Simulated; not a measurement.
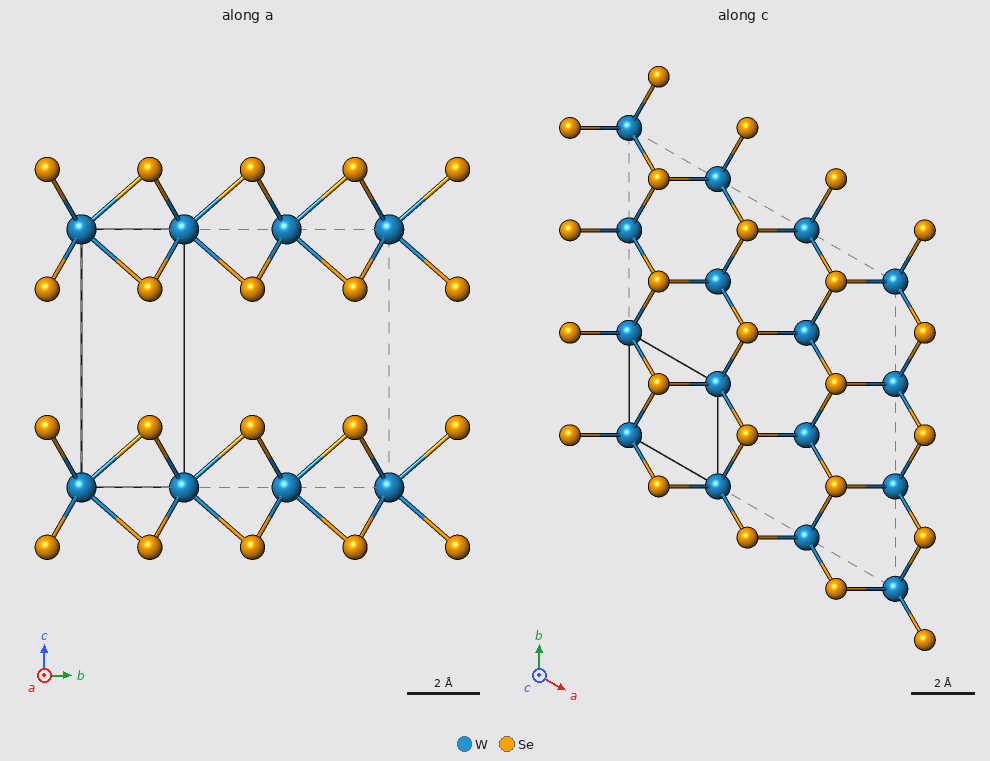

Structure drawing (ball-and-stick), viewed along the a axis and along the c axis. The drawing covers 3×3×1 cells, and the solid lines enclose one conventional unit cell. Some atoms of the next cells are drawn as well.

WSe₂, space group P-6m2 (No. 187), a = 3.30 Å, b = 3.30 Å, c = 7.18 Å, α = 90.00°, β = 90.00°, γ = 120.00°.

Theory: DFT, LDA, plane waves, PAW. Numerical settings: a 420 eV plane-wave basis, 12×12×4 k-mesh, no spin polarisation.

Question: Does it come out as a metal, or with a gap?

Answer: A semiconductor at this level, with a gap of 1.30 eV, indirect; the smallest direct gap is 1.54 eV.

Question: What pressure does the calculation give for this cell?

Answer: The computed pressure is -3.7 GPa (stretched: it would shrink).

The model was built from a structure listed in the Materials Project. Earlier steps of the study may have refined or changed the cell and positions. It was run through an electronic-structure code as a DFT input.

The LDA single point behind this (3 atoms in its input) took 4.4 s of wall time on 2 threads of Arm Neoverse V2, with a peak memory of 0.34 GiB. The host was shared with other jobs. The program was a development build.
